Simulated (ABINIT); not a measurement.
NiSi: single-point calculation (part 3 of 3)

The same run, continued: NiSi (Pmmn, 4 atoms in the cell); Kohn-Sham DFT of a periodic cell, PBE, JTH PAW PBE v2.0, spin-polarised (ABINIT 10.8.3); cutoff 1115.67 eV, 9×8×6 k-mesh, fermi-dirac of 0.05 eV, collinear spins. The structure derives from a Materials Project entry.

Geometry of the input (Å; fractional positions):
```
2.9428  0.0000  0.0000
0.0000  3.2803  0.0000
0.0000  0.0000  4.6774
Ni 0.5000  0.5000  0.3425
Ni 0.0000  0.0000  0.6575
Si 0.5000  0.5000  0.8431
Si 0.0000  0.0000  0.1569
```

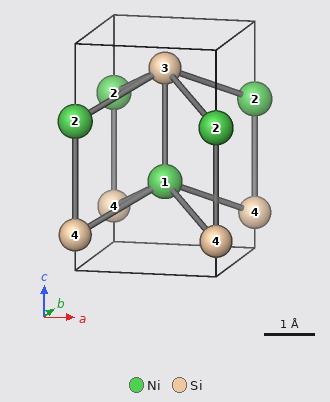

The input geometry (ball-and-stick view of the cell of the calculation, seen slightly off an axis; atoms are numbered from 1 in the order of the input). An atom can appear more than once, as a periodic image.

Results in brief:

| quantity | value |
| --- | --- |
| outcome | converged |
| space group (tolerance 0.01 Å) | Pmmn (59) |
| electrons treated | 44 |
| free energy | −9517.8286 eV |
| Fermi energy | 12.339 eV |
| gap on the k-point mesh | none (metallic) |
| net moment of the cell | 0.00 μB |
| pressure | 7.02 GPa |
| largest force (length of the vector) | 0.045 eV/Å |
| hardware | 4 threads of Arm Neoverse V2, 24 GiB of memory available, shared host |
| wall time | 9.9 min (CPU time 39 min) |
| peak memory | 1.1 GiB |

Remarks:

The cell is under a pressure of 7.0 GPa at this level, so it is not at its volume of zero pressure.
